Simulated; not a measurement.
**Band-structure calculation of PbS (part 2 of 2)**

PbS (P2₁/m, 8 atoms in the cell); DFT, HSE06, plane waves, PAW, no spin polarisation; cutoff 420 eV, 4×4×2 k-mesh, fixed occupations. The structure derives from a Materials Project entry. The geometry comes from this level: r2scan-rvv10.

Geometry of the input (Å; fractional positions):
```
5.8670  0.0000  0.2237
0.0000  3.9792  0.0000
-0.2504  0.0000  9.9748
Pb 0.7377  0.2500  0.6184
Pb 0.2623  0.7500  0.3816
Pb 0.2604  0.2500  0.8935
Pb 0.7396  0.7500  0.1065
S  0.7471  0.2500  0.9166
S  0.2529  0.7500  0.0834
S  0.4336  0.7500  0.6543
S  0.5664  0.2500  0.3457
```

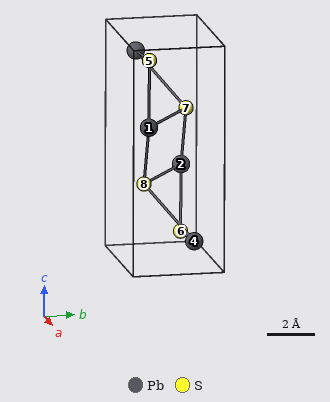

**Figure 1.** The structure (ball-and-stick view of the cell of the calculation, seen slightly off an axis; atoms are numbered from 1 in the order of the input). An atom can appear more than once, as a periodic image.

Output, continued
```
  k-point 1: bands = ["-12.0810", "-12.0209", "-11.9746", "-11.9569", "-11.9376", "-11.9374", "-11.9205", "-11.9123", "-11.9022", "-11.8979", "-11.8078", "-11.6952", "-11.6650", "-11.6458", "-11.6457", "-11.6340", "-11.6320", "-11.6109", "-11.5988", "-11.5893", "-8.1621", "-8.0182", "-6.7817", "-6.3904", "-2.0546", "-2.0535", "-1.1917", "-0.2664", "1.4334", "2.7462", "3.1965", "3.6635", "3.7479", "3.7880", "4.0699", "4.7774", "5.0879", "5.1311", "5.6454", "5.7509", "9.0751", "9.4649", "10.0149", "10.1686", "10.4625", "11.0451"]
  k-point 2: bands = ["-12.0812", "-12.0244", "-11.9817", "-11.9761", "-11.9341", "-11.9313", "-11.9160", "-11.9158", "-11.8968", "-11.8951", "-11.8040", "-11.7165", "-11.6642", "-11.6573", "-11.6477", "-11.6420", "-11.6203", "-11.6032", "-11.5996", "-11.5858", "-7.8812", "-7.1994", "-6.8333", "-6.2803", "-2.2649", "-1.6931", "-1.5333", "-0.4859", "1.7532", "2.4490", "2.4854", "2.8027", "3.2628", "3.5318", "3.7974", "4.4668", "4.5641", "5.0865", "5.2107", "5.7934", "8.4184", "9.0752", "9.7521", "10.2448", "10.7109", "11.2338"]
  k-point 17: bands = ["-12.0898", "-12.0898", "-11.9614", "-11.9614", "-11.9440", "-11.9440", "-11.9045", "-11.9045", "-11.8798", "-11.8798", "-11.7635", "-11.7635", "-11.6660", "-11.6660", "-11.6401", "-11.6401", "-11.6031", "-11.6031", "-11.5845", "-11.5845", "-6.7434", "-6.7434", "-6.6107", "-6.6107", "-2.4019", "-2.4019", "-1.9571", "-1.9571", "2.2035", "2.2035", "2.4405", "2.4405", "3.4476", "3.4476", "4.3869", "4.3869", "4.9835", "4.9835", "5.7709", "5.7709", "8.6069", "8.6069", "9.7333", "9.7333", "9.8821", "9.8821"]
```

File rho_z.tsv
```
# z_ang	rho[e/angstrom^3]
# format = dft-planar-average/11
# lattice	5.867013636	0.000000000	0.223688412
# lattice	0.000000000	3.979246733	0.000000000
# lattice	-0.250366940	0.000000000	9.974778394
# sites	8
# site	82	4.173115754	0.994811683	6.333706998
# site	82	1.443530942	2.984435049	3.864759808
# site	82	1.303969596	0.994811683	8.970650344
# site	82	4.312677100	2.984435049	1.227816462
# site	16	4.153925521	0.994811683	9.309726123
# site	16	1.462721175	2.984435049	0.888740682
# site	16	2.379839226	2.984435049	6.623831987
# site	16	3.236807470	0.994811683	3.574634819
0.000000	2.530165e-1
0.138582	2.651513e-1
0.277164	3.010574e-1
0.415747	3.582777e-1
0.554329	4.315360e-1
0.692911	5.127012e-1
0.831493	5.888634e-1
0.970076	6.394705e-1
1.108658	6.423760e-1
1.247240	5.896460e-1
1.385822	4.951004e-1
1.524404	3.844263e-1
1.662987	2.810816e-1
1.801569	1.995429e-1
1.940151	1.440458e-1
2.078733	1.111946e-1
2.217316	9.572687e-2
2.355898	9.453589e-2
2.494480	1.064928e-1
2.633062	1.314455e-1
2.771644	1.687827e-1
2.910227	2.169009e-1
3.048809	2.752340e-1
3.187391	3.449049e-1
3.325973	4.263286e-1
3.464556	5.147824e-1
3.603138	5.949393e-1
3.741720	6.407443e-1
3.880302	6.294109e-1
4.018884	5.600980e-1
4.157467	4.550721e-1
4.296049	3.429582e-1
4.434631	2.449285e-1
4.573213	1.716261e-1
4.711796	1.245138e-1
4.850378	9.927972e-2
4.988960	9.137641e-2
5.127542	9.927972e-2
5.266124	1.245138e-1
5.404707	1.716261e-1
5.543289	2.449285e-1
5.681871	3.429582e-1
5.820453	4.550721e-1
5.959036	5.600980e-1
6.097618	6.294109e-1
6.236200	6.407443e-1
6.374782	5.949393e-1
6.513364	5.147824e-1
6.651947	4.263286e-1
6.790529	3.449049e-1
6.929111	2.752340e-1
7.067693	2.169009e-1
7.206276	1.687827e-1
7.344858	1.314455e-1
7.483440	1.064928e-1
7.622022	9.453589e-2
7.760604	9.572687e-2
7.899187	1.111946e-1
8.037769	1.440458e-1
8.176351	1.995429e-1
8.314933	2.810816e-1
8.453516	3.844263e-1
8.592098	4.951004e-1
8.730680	5.896460e-1
8.869262	6.423760e-1
9.007844	6.394705e-1
9.146427	5.888634e-1
9.285009	5.127012e-1
9.423591	4.315360e-1
9.562173	3.582777e-1
9.700756	3.010574e-1
9.839338	2.651513e-1
```

File v_z.tsv
```
# z_ang	v_es[eV]	v_tot[eV]
# format = dft-planar-average/11
# xc	hse06
# density_cutoff_ev	1680
# datasets	Pb=:simpson_from_first_knot:soft:fock:shift=0	S=:simpson_from_first_knot:soft:fock:shift=0
# lattice	5.867013636	0.000000000	0.223688412
# lattice	0.000000000	3.979246733	0.000000000
# lattice	-0.250366940	0.000000000	9.974778394
# sites	8
# site	82	4.173115754	0.994811683	6.333706998
# site	82	1.443530942	2.984435049	3.864759808
# site	82	1.303969596	0.994811683	8.970650344
# site	82	4.312677100	2.984435049	1.227816462
# site	16	4.153925521	0.994811683	9.309726123
# site	16	1.462721175	2.984435049	0.888740682
# site	16	2.379839226	2.984435049	6.623831987
# site	16	3.236807470	0.994811683	3.574634819
0.000000	5.916703e0	-2.113124e0
0.138582	5.276287e0	-2.810533e0
0.277164	3.785474e0	-4.449871e0
0.415747	2.181591e0	-6.286934e0
0.554329	9.570796e-1	-7.795823e0
0.692911	2.258927e-1	-8.766485e0
0.831493	-1.049128e-1	-9.213574e0
0.970076	-1.255139e-1	-9.194418e0
1.108658	1.422039e-1	-8.736460e0
1.247240	7.764353e-1	-7.794292e0
1.385822	1.853825e0	-6.330819e0
1.524404	3.290436e0	-4.430341e0
1.662987	4.876216e0	-2.333308e0
1.801569	6.448861e0	-2.623728e-1
1.940151	7.859504e0	1.573997e0
2.078733	8.849390e0	2.877083e0
2.217316	9.277264e0	3.437266e0
2.355898	9.299901e0	3.434246e0
2.494480	9.003973e0	3.097397e0
2.633062	8.314326e0	2.230804e0
2.771644	7.094607e0	6.402727e-1
2.910227	5.322997e0	-1.565204e0
3.048809	3.386723e0	-3.978325e0
3.187391	1.762240e0	-6.096140e0
3.325973	6.532716e-1	-7.646365e0
3.464556	3.681317e-2	-8.567846e0
3.603138	-1.696879e-1	-8.907422e0
3.741720	-2.054942e-2	-8.717120e0
3.880302	5.009262e-1	-8.019846e0
4.018884	1.396910e0	-6.851050e0
4.157467	2.536557e0	-5.334512e0
4.296049	3.739041e0	-3.663994e0
4.434631	4.964104e0	-1.934574e0
4.573213	6.233772e0	-1.989624e-1
4.711796	7.374453e0	1.315045e0
4.850378	8.080591e0	2.271280e0
4.988960	8.281797e0	2.565222e0
5.127542	8.080591e0	2.271280e0
5.266124	7.374453e0	1.315045e0
5.404707	6.233772e0	-1.989624e-1
5.543289	4.964104e0	-1.934574e0
5.681871	3.739041e0	-3.663994e0
5.820453	2.536557e0	-5.334512e0
5.959036	1.396910e0	-6.851050e0
6.097618	5.009262e-1	-8.019846e0
6.236200	-2.054942e-2	-8.717120e0
6.374782	-1.696879e-1	-8.907422e0
6.513364	3.681317e-2	-8.567846e0
6.651947	6.532716e-1	-7.646365e0
6.790529	1.762240e0	-6.096140e0
6.929111	3.386723e0	-3.978325e0
7.067693	5.322997e0	-1.565204e0
7.206276	7.094607e0	6.402727e-1
7.344858	8.314326e0	2.230804e0
7.483440	9.003973e0	3.097397e0
7.622022	9.299901e0	3.434246e0
7.760604	9.277264e0	3.437266e0
7.899187	8.849390e0	2.877083e0
8.037769	7.859504e0	1.573997e0
8.176351	6.448861e0	-2.623728e-1
8.314933	4.876216e0	-2.333308e0
8.453516	3.290436e0	-4.430341e0
8.592098	1.853825e0	-6.330819e0
8.730680	7.764353e-1	-7.794292e0
8.869262	1.422039e-1	-8.736460e0
9.007844	-1.255139e-1	-9.194418e0
9.146427	-1.049128e-1	-9.213574e0
9.285009	2.258927e-1	-8.766485e0
9.423591	9.570796e-1	-7.795823e0
9.562173	2.181591e0	-6.286934e0
9.700756	3.785474e0	-4.449871e0
9.839338	5.276287e0	-2.810533e0
```

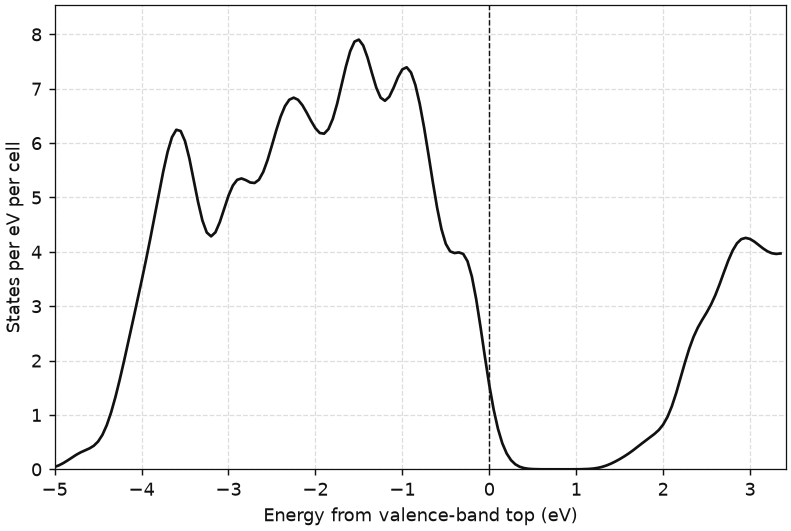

**Figure 2.** Density of states (the curve is built from the levels of the k mesh with Gaussians 0.4 eV wide, which also blur the band edges), with energies from the valence-band top. There is a gap of 1.57 eV on the k-point mesh. Small ripples come from the finite k-point mesh.

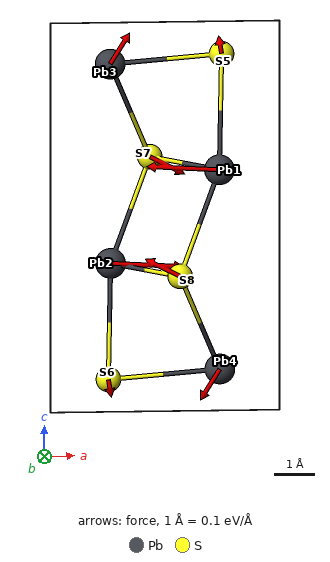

**Figure 3.** Forces on the atoms as red arrows (ball-and-stick view of the cell of the calculation, along the b axis; atoms are numbered from 1 in the order of the input). The largest act on Pb1, Pb2 (0.19 eV/Å); S7, S8 (0.10 eV/Å); Pb3, Pb4 (0.10 eV/Å). The geometry is not a stationary point of this energy.

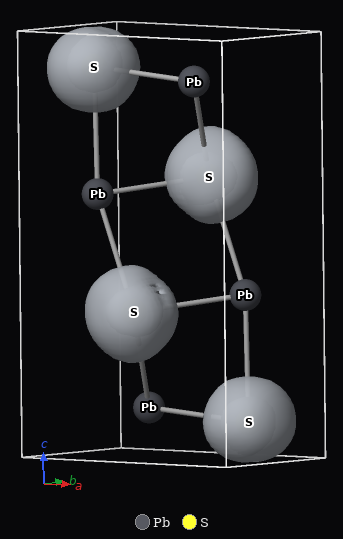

**Figure 4.** Isosurface of the ELF at 0.8 (grey), seen at an oblique angle. Only the valence region is drawn (cores and ρ < 0.01 e/Å³ removed). Sticks mark near contacts. The outline is the cell set on symmetry axes. Along the contacts the grid gives the following. Pb–S (2.69 Å): the ELF peaks at about 0.85 in the valence shell of S, 0.8 Å from its nucleus, and drops to about 0.25 between the two atoms. Pb–S (2.75 Å): the ELF peaks at about 0.85 in the valence shell of S, 0.8 Å from its nucleus, and drops to about 0.25 between the two atoms. The fields are those of the smooth PAW valence density.

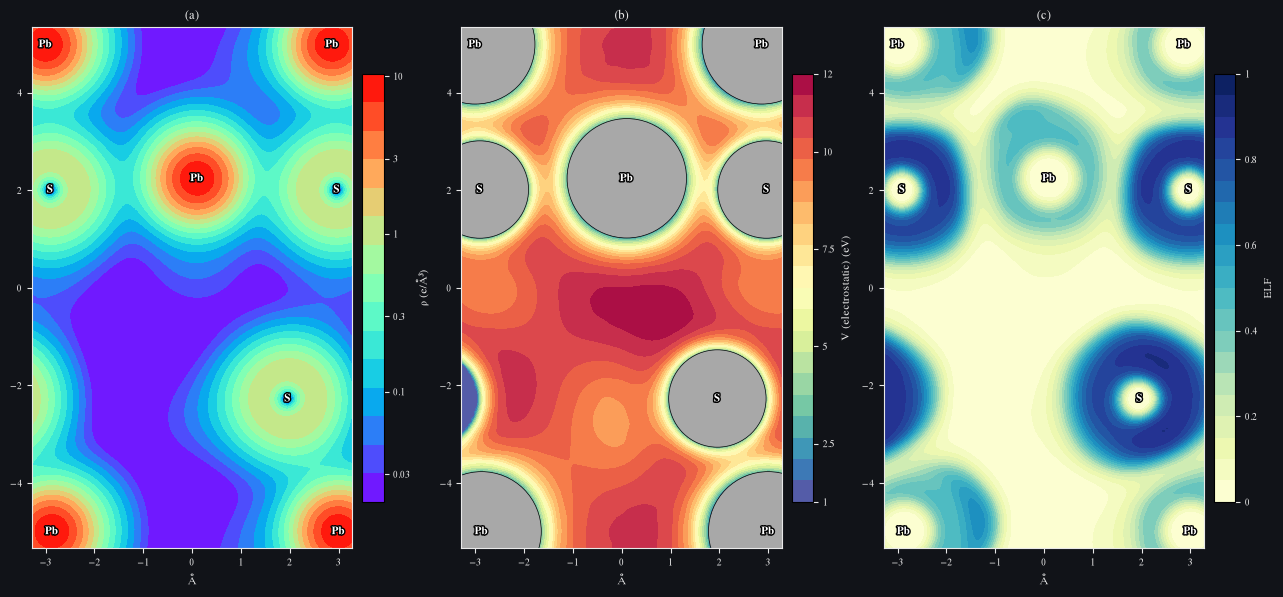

**Figure 5.** (a) valence charge density (pseudo); (b) electrostatic potential (local pseudopotential plus Hartree) felt by an electron; (c) ELF on the (010) plane of the conventional cell. Grey discs, where drawn, cover atomic cores. The section cuts through Pb and S sites. Pb–S (2.87 Å): ρ is about 0.26 e/Å³ halfway; the ELF peaks at about 0.85 in the valence shell of S, 0.9 Å from its nucleus, and drops to about 0.20 between the two atoms. Pb–S (2.91 Å): ρ is about 0.25 e/Å³ halfway; the ELF peaks at about 0.90 in the valence shell of S, 0.8 Å from its nucleus, and drops to about 0.20 between the two atoms. Pb–S (2.98 Å): the density is about 0.21 e/Å³ at the midpoint; the ELF peaks at about 0.85 in the valence shell of S, 0.9 Å from its nucleus, and drops to about 0.20 between the two atoms. Pb–S (3.02 Å): the density is about 0.2 e/Å³ at the midpoint; the ELF peaks at about 0.85 in the valence shell of S, 0.9 Å from its nucleus, and drops to about 0.20 between the two atoms. Away from the nuclei the density in this plane falls to 0.006 e/Å³ at its lowest. Outside the cores the potential energy rises away from the atoms and is highest about 2.2 Å from the nearest atoms; outside the discs it spans about 10 eV, and its zero is arbitrary.

Timing: the HSE06 single point behind this (8 atoms in its input) took 3.2 min of wall time on 4 threads of Arm Neoverse V2, with a peak memory of 4.5 GiB. Launch command: `dft run input.yaml --threads 4 --pin off --max-ram 5529MiB --backend cpu --events-out ev --progress --plain --runs-dir out`. The host was shared, and the program was a development build.
